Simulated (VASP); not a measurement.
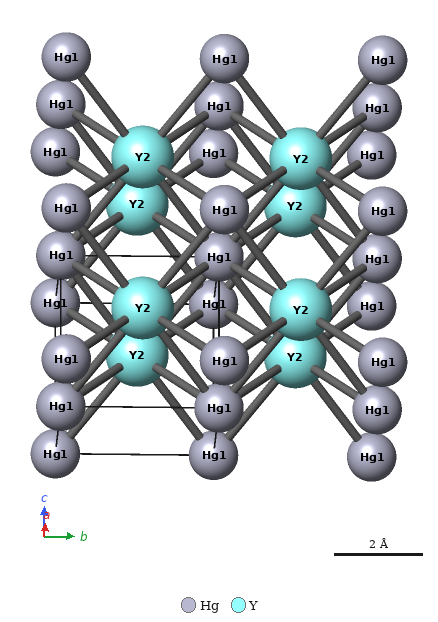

Fig. 1: The structure (ball-and-stick view of the cell of the calculation, repeated 2 × 2 × 2, seen at an oblique angle; atoms are numbered from 1 in the order of the input).

**Single-point calculation at one volume of an equation of state of YHg**

YHg (Pm-3m, 2 atoms in the cell), computed with Kohn-Sham DFT of a periodic cell, PBE, VASP PAW PBE potentials, recommended, no spin polarisation (VASP 6.6.1).

The structure derives from an entry of the Crystallography Open Database. Its volume is 0.94 times that of the source entry. It belongs to a series of runs on one base structure; here: volume scaled by 0.94.

### OSZICAR
```
N       E                     dE             d eps       ncg     rms          rms(c)
DAV:   1     0.137721854057E+03    0.13772E+03   -0.11995E+04   720   0.124E+03
DAV:   2    -0.186910508965E+01   -0.13959E+03   -0.13532E+03   796   0.307E+02
DAV:   3    -0.780134633198E+01   -0.59322E+01   -0.58901E+01  1042   0.534E+01
DAV:   4    -0.799729665025E+01   -0.19595E+00   -0.19509E+00   896   0.666E+00
DAV:   5    -0.800096161401E+01   -0.36650E-02   -0.36645E-02   872   0.730E-01    0.317E+01
DAV:   6    -0.763549462148E+01    0.36547E+00   -0.64477E-01   782   0.742E+00    0.192E+01
DAV:   7    -0.757125743906E+01    0.64237E-01   -0.44241E-01   868   0.447E+00    0.296E+00
DAV:   8    -0.756837280260E+01    0.28846E-02   -0.30852E-02   802   0.123E+00    0.559E-01
DAV:   9    -0.756675916508E+01    0.16136E-02   -0.86923E-03   832   0.657E-01    0.106E-01
DAV:  10    -0.756677264910E+01   -0.13484E-04   -0.40024E-04   800   0.122E-01    0.334E-02
DAV:  11    -0.756677594367E+01   -0.32946E-05   -0.11873E-05   914   0.251E-02    0.169E-02
DAV:  12    -0.756677743908E+01   -0.14954E-05   -0.78290E-07   848   0.724E-03    0.737E-03
DAV:  13    -0.756677719049E+01    0.24859E-06   -0.15795E-07   638   0.357E-03    0.107E-03
DAV:  14    -0.756677715871E+01    0.31780E-07   -0.19404E-08   420   0.110E-03
   1 F= -.75667772E+01 E0= -.75610550E+01  d E =-.114443E-01
```

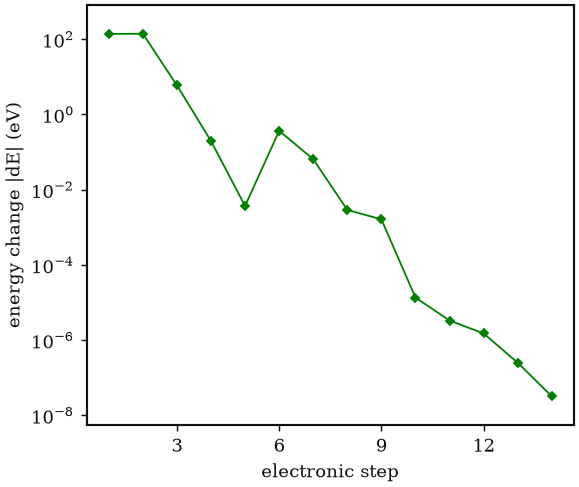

Fig. 2: Convergence of the self-consistent field: energy change |dE| against the electronic step. It takes 14 electronic steps. The density is held fixed in the first few steps, and dE rises again when its update begins.

### Parts of OUTCAR
```
PREC = Accurate
   ENCUT = 520
   EDIFF = 1E-7
   ISMEAR = -1
   LREAL = False
   LASPH = True
   NELM = 80
   ISIF = 2
   GGA = PE

 ion  position               nearest neighbor table
   1  0.000  0.000  0.000-   2 3.12   2 3.12   2 3.12   2 3.12   2 3.12   2 3.12   2 3.12   2 3.12

   2  0.500  0.500  0.500-   1 3.12   1 3.12   1 3.12   1 3.12   1 3.12   1 3.12   1 3.12   1 3.12

  LATTYP: Found a simple cubic cell.
 ALAT       =     3.6048768801

  Lattice vectors:

 A1 = (   3.6048768801,   0.0000000000,   0.0000000000)
 A2 = (   0.0000000000,   3.6048768801,   0.0000000000)
 A3 = (   0.0000000000,   0.0000000000,   3.6048768801)

Analysis of symmetry for initial positions (statically):
=====================================================================
 Subroutine PRICEL returns:
 Original cell was already a primitive cell.

 Routine SETGRP: Setting up the symmetry group for a
 simple cubic supercell.

 Subroutine GETGRP returns: Found 48 space group operations
 (whereof 48 operations were pure point group operations)
 out of a pool of 48 trial point group operations.

The static configuration has the point symmetry O_h .

Analysis of symmetry for dynamics (positions and initial velocities):
=====================================================================
 Subroutine PRICEL returns:
 Original cell was already a primitive cell.

 Routine SETGRP: Setting up the symmetry group for a
 simple cubic supercell.

 Subroutine GETGRP returns: Found 48 space group operations
 (whereof 48 operations were pure point group operations)
 out of a pool of 48 trial point group operations.

The dynamic configuration has the point symmetry O_h .

 Subroutine INISYM returns: Found 48 space group operations
 (whereof 48 operations are pure point group operations),
 and found     1 'primitive' translations

----------------------------------------------------------------------------------------

                                     Primitive cell

  volume of cell :      46.8459

  direct lattice vectors                    reciprocal lattice vectors
     3.604876880  0.000000000  0.000000000     0.277401984  0.000000000  0.000000000
     0.000000000  3.604876880  0.000000000     0.000000000  0.277401984  0.000000000
     0.000000000  0.000000000  3.604876880     0.000000000  0.000000000  0.277401984

  length of vectors
     3.604876880  3.604876880  3.604876880     0.277401984  0.277401984  0.277401984

  position of ions in fractional coordinates (direct lattice)
     0.000000000  0.000000000  0.000000000
     0.500000000  0.500000000  0.500000000

  ion indices of the primitive-cell ions
   primitive index   ion index
                 1           1
                 2           2

----------------------------------------------------------------------------------------

 KPOINTS: regular mesh

Automatic generation of k-mesh.
 Grid dimensions read from file:
 generate k-points for:    7    7    7

 Generating k-lattice:

  Cartesian coordinates                     Fractional coordinates (reciprocal lattice)
     0.039628855  0.000000000  0.000000000     0.142857143  0.000000000  0.000000000
     0.000000000  0.039628855  0.000000000     0.000000000  0.142857143  0.000000000
     0.000000000  0.000000000  0.039628855     0.000000000  0.000000000  0.142857143

  Length of vectors
     0.039628855  0.039628855  0.039628855

  Shift w.r.t. Gamma in fractional coordinates (k-lattice)
     0.000000000  0.000000000  0.000000000

 Subroutine IBZKPT returns following result:
 ===========================================

 Found     20 irreducible k-points:

 Following reciprocal coordinates:
            Coordinates               Weight
  0.000000  0.000000  0.000000      1.000000
  0.142857  0.000000  0.000000      6.000000
  0.285714  0.000000  0.000000      6.000000
  0.428571  0.000000  0.000000      6.000000
  0.142857  0.142857  0.000000     12.000000
  0.285714  0.142857  0.000000     24.000000
  0.428571  0.142857  0.000000     24.000000
  0.285714  0.285714  0.000000     12.000000
  0.428571  0.285714  0.000000     24.000000
  0.428571  0.428571  0.000000     12.000000
  0.142857  0.142857  0.142857      8.000000
  0.285714  0.142857  0.142857     24.000000
  0.428571  0.142857  0.142857     24.000000
  0.285714  0.285714  0.142857     24.000000
  0.428571  0.285714  0.142857     48.000000
  0.428571  0.428571  0.142857     24.000000
  0.285714  0.285714  0.285714      8.000000
  0.428571  0.285714  0.285714     24.000000
  0.428571  0.428571  0.285714     24.000000
  0.428571  0.428571  0.428571      8.000000
   k-points           NKPTS =     20   k-points in BZ     NKDIM =     20   number of bands    NBANDS=     18
   number of dos      NEDOS =    301   number of ions     NIONS =      2
   total plane-waves  NPLWV =  21952
   dimension x,y,z NGX =    28 NGY =   28 NGZ =   28
   dimension x,y,z NGXF=    56 NGYF=   56 NGZF=   56
   ions per type =               1   1
   NGX,Y,Z   is equivalent  to a cutoff of  12.91, 12.91, 12.91 a.u.
   NGXF,Y,Z  is equivalent  to a cutoff of  25.83, 25.83, 25.83 a.u.
 SYSTEM =  unknown system
   PREC   = accura    normal or accurate (medium, high low for compatibility)
   ISTART =      0    job   : 0-new  1-cont  2-samecut
   ICHARG =      2    charge: 1-file 2-atom 10-const
   ISPIN  =      1    spin polarized calculation?
   LNONCOLLINEAR =      F non collinear calculations
   LSORBIT =      F    spin-orbit coupling
   LASPH  =      T    aspherical Exc in radial PAW
   ENCUT  =  520.0 eV  38.22 Ry    6.18 a.u.   6.70  6.70  6.70*2*pi/ulx,y,z
   NELM   =     80;   NELMIN=  2; NELMDL= -5     # of ELM steps
   EDIFF  = 0.1E-06   stopping-criterion for ELM
   LREAL  =      F    real-space projection
   EDIFFG = 0.1E-05   stopping-criterion for IOM
   NSW    =      0    number of steps for IOM
   IBRION =     -1    ionic relax: 0-MD 1-quasi-New 2-CG
   NFREE  =      0    steps in history (QN), initial steepest desc. (CG)
   ISIF   =      2    stress and relaxation
   ISYM   =      2    0-nonsym 1-usesym 2-fastsym
   POTIM  = 0.5000    time-step for ionic-motion
   TEBEG  =    0.0;   TEEND  =   0.0 temperature during run
   PSTRESS=    0.0 pullay stress
   NELECT =      23.0000    total number of electrons
   NUPDOWN=      -1.0000    fix difference up-down
   EMIN   =  10.00;   EMAX   =-10.00  energy-range for DOS
   EFERMI =   0.00;   METHOD = LEGACY
   ISMEAR =    -1;   SIGMA  =   0.05  broadening in eV -4-tet -1-fermi 0-gaus
   EFERMI_NEDOS =   21; number of points for ismear=-14 and -15
   IALGO  =     38    algorithm
   IMIX   =      4    mixing-type and parameters
     AMIX     =   0.40;   BMIX     =  1.00
     AMIX_MAG =   1.60;   BMIX_MAG =  1.00
  volume/ion in A,a.u.               =      23.42       158.07
  Fermi-wavevector in a.u.,A,eV,Ry     =   1.291498  2.440577 22.694063  1.667967
  Thomas-Fermi vector in A             =   2.423264
   LORBIT       =      0    0 simple, 1 ext, 2 COOP (PROOUT), +10 PAW based schemes
   GGA     = PE    functional components
   LHFCALC =     F    Hartree Fock is set to
   AEXX    =    0.0000 exact exchange contribution
   IVDW    =     0    specifies the selected vdW correction
   LEPSILON=     F    determine dielectric tensor
   LRPA    =     F    only Hartree local field effects (RPA)
 non-spin polarized calculation
  energy-cutoff  :      520.00
  volume of cell :       46.85
 maximum number of plane-waves:      1280
 NGX is ok and might be reduce to    28
   NGX = 13   NGY = 13   NGZ = 13

 number of electron      22.9999995 magnetization

 Free energy of the ion-electron system (eV)
  ---------------------------------------------------
  ext. energy  EPLUGINS =         0.00000000
  ---------------------------------------------------
  free energy    TOTEN  =        -7.56677716 eV

  energy without entropy =       -7.55533284  energy(sigma->0) =       -7.56105500

 E-fermi :   4.4776     XC(G=0): -10.9120     alpha+bet : -9.8533

 val. band max:        4.4415646286   @ k =   0.4286   0.0000   0.0000
 cond. band min:       4.5548599499   @ k =   0.2857   0.0000   0.0000
 fundamental gap:      0.1132953213
 Fermi energy:         4.4776317081

 k-point     1 :       0.0000    0.0000    0.0000
  band No.  band energies     occupation
      1     -38.5670      2.00000
      2     -18.4453      2.00000
      3     -18.4453      2.00000
      4     -18.4453      2.00000
      5      -3.8090      2.00000
      6      -3.5266      2.00000
      7      -3.5266      2.00000
      8      -2.8417      2.00000
      9      -2.8417      2.00000
     10      -2.8417      2.00000
     11       4.7483      0.00887
     12       4.7483      0.00887
     13       8.5457      0.00000
     14       8.5457      0.00000
     15       8.5457      0.00000
     16       9.2115      0.00000
     17       9.2115      0.00000
     18       9.2115      0.00000

 k-point     2 :       0.1429    0.0000    0.0000
  band No.  band energies     occupation
      1     -38.5629      2.00000
      2     -18.5095      2.00000
      3     -18.4414      2.00000
      4     -18.4414      2.00000
      5      -3.5352      2.00000
      6      -3.4925      2.00000
      7      -3.3693      2.00000
      8      -2.8647      2.00000
      9      -2.8647      2.00000
     10      -2.8281      2.00000
     11       4.5920      0.18426
     12       4.6902      0.02810
     13       7.3066      0.00000
     14       7.3066      0.00000
     15       8.2059      0.00000
     16       8.4910      0.00000
     17      10.7408      0.00000
     18      10.7408      0.00000

 k-point     3 :       0.2857    0.0000    0.0000
  band No.  band energies     occupation
      1     -38.5535      2.00000
      2     -18.6500      2.00000
      3     -18.4325      2.00000
      4     -18.4325      2.00000
      5      -3.4139      2.00000
      6      -3.2611      2.00000
      7      -2.9146      2.00000
      8      -2.9146      2.00000
      9      -2.7970      2.00000
     10      -2.4671      2.00000
     11       3.2901      2.00000
     12       4.5549      0.35175
     13       6.2007      0.00000
     14       6.2007      0.00000
     15       8.1183      0.00000
     16       8.3689      0.00000
     17      12.7596      0.00000
     18      12.7596      0.00000

 k-point     4 :       0.4286    0.0000    0.0000
  band No.  band energies     occupation
      1     -38.5460      2.00000
      2     -18.7595      2.00000
      3     -18.4253      2.00000
      4     -18.4253      2.00000
      5      -3.3486      2.00000
      6      -3.0931      2.00000
      7      -2.9532      2.00000
      8      -2.9532      2.00000
      9      -2.7718      2.00000
     10      -1.0341      2.00000
     11       1.2910      2.00000
     12       4.4416      1.34580
     13       5.6131      0.00000
     14       5.6131      0.00000
     15       8.2717      0.00000
     16       9.3031      0.00000
     17      14.0355      0.00000
     18      14.0529      0.00000

 k-point     5 :       0.1429    0.1429    0.0000
  band No.  band energies     occupation
      1     -38.5588      2.00000
      2     -18.5107      2.00000
      3     -18.4970      2.00000
      4     -18.4369      2.00000
      5      -3.4525      2.00000
      6      -3.3333      2.00000
      7      -3.2360      2.00000
      8      -2.8979      2.00000
      9      -2.8328      2.00000
     10      -2.8223      2.00000
     11       4.5783      0.23579
     12       4.6568      0.05405
     13       6.1828      0.00000
     14       6.9737      0.00000
     15       8.2843      0.00000
     16       9.1719      0.00000
     17       9.8904      0.00000
     18      11.5305      0.00000

 [... the levels of 14 k-points are left out ...]

 k-point    20 :       0.4286    0.4286    0.4286
  band No.  band energies     occupation
      1     -38.5072      2.00000
      2     -18.6750      2.00000
      3     -18.6750      2.00000
      4     -18.6745      2.00000
      5      -3.2316      2.00000
      6      -3.1772      2.00000
      7      -3.1772      2.00000
      8      -2.4409      2.00000
      9      -2.4409      2.00000
     10       1.0723      2.00000
     11       2.5293      2.00000
     12       2.5293      2.00000
     13       4.3153      1.92512
     14       8.6827      0.00000
     15       8.6827      0.00000
     16       9.2760      0.00000
     17      11.2444      0.00000
     18      11.2444      0.00000

------------------------ aborting loop because EDIFF is reached ----------------------------------------

  FORCE on cell =-STRESS in cart. coord.  units (eV):
  Direction    XX          YY          ZZ          XY          YZ          ZX
  --------------------------------------------------------------------------------------
  -------------------------------------------------------------------------------------
  Total        2.3971886      2.3971886      2.3971886      0.0000000      0.0000000     -0.0000000
  in kB       81.9863371     81.9863371     81.9863371      0.0000000      0.0000000     -0.0000000
  external PRESSURE =      81.9863371 kB  Pullay stress =       0.0000000 kB

 VOLUME and BASIS-vectors are now :
 -----------------------------------------------------------------------------
  energy-cutoff  :      520.00
  volume of cell :       46.85
      direct lattice vectors                 reciprocal lattice vectors
     3.604876880  0.000000000  0.000000000     0.277401984  0.000000000  0.000000000
     0.000000000  3.604876880  0.000000000     0.000000000  0.277401984  0.000000000
     0.000000000  0.000000000  3.604876880     0.000000000  0.000000000  0.277401984

 POSITION                                       TOTAL-FORCE (eV/Angst)
 -----------------------------------------------------------------------------------
      0.00000      0.00000      0.00000         0.000000      0.000000      0.000000
      1.80244      1.80244      1.80244         0.000000      0.000000      0.000000
 -----------------------------------------------------------------------------------
    total drift:                               -0.000000      0.000000      0.000000

  FREE ENERGIE OF THE ION-ELECTRON SYSTEM (eV)
  ---------------------------------------------------
  free  energy   TOTEN  =        -7.5667771587 eV

  energy  without entropy=       -7.5553328383  energy(sigma->0) =       -7.56105500
```

### CONTCAR
```
YHg
   1.00000000000000
     3.6048768801000000    0.0000000000000000    0.0000000000000000
     0.0000000000000000    3.6048768801000000    0.0000000000000000
     0.0000000000000000    0.0000000000000000    3.6048768801000000
  Hg              Y
     1     1
Direct
     0.0000000000000000    0.0000000000000000    0.0000000000000000
     0.5000000000000000    0.5000000000000000    0.5000000000000000

  0.00000000E+00  0.00000000E+00  0.00000000E+00
  0.00000000E+00  0.00000000E+00  0.00000000E+00
```

This output came from the following input.

### INCAR
```
PREC = Accurate
ENCUT = 520
EDIFF = 1E-7
ISMEAR = -1
SIGMA = 0.05
LREAL = False
LASPH = True
NELM = 80
ALGO = Normal
ISIF = 2
LWAVE = False
LCHARG = False
GGA = PE
NBANDS = 18
```

### KPOINTS
```
regular mesh
0
Gamma
  7 7 7
```

### POSCAR
```
YHg
1.0
    3.6048768801      0.0000000000      0.0000000000
    0.0000000000      3.6048768801      0.0000000000
    0.0000000000      0.0000000000      3.6048768801
Hg Y
1 1
Direct
    0.0000000000      0.0000000000      0.0000000000
    0.5000000000      0.5000000000      0.5000000000
```

Launched with:
```bash
cat potpaw_PBE.64/Hg/POTCAR potpaw_PBE.64/Y_sv/POTCAR > POTCAR
mpirun -np 1 vasp_std > vasp.out
```

### Summary

| quantity | value |
| --- | --- |
| outcome | converged |
| space group (tolerance 0.01 Å) | Pm-3m (221) |
| electrons treated | 23 |
| free energy | −7.5668 eV |
| Fermi energy | 4.478 eV |
| gap on the k-point mesh | none (metallic) |
| pressure | 8.20 GPa |
| largest force (length of the vector) | under 0.001 eV/Å |
| hardware | 1 thread of Intel Xeon (Emerald Rapids), 360 GiB of memory available, shared host |
| wall time | 13 s |
| peak memory | 0.17 GiB |

### Remarks

Spin–orbit coupling is left out, which matters for Hg. The cell is under a pressure of 8.2 GPa at this level, so it is not at its volume of zero pressure.
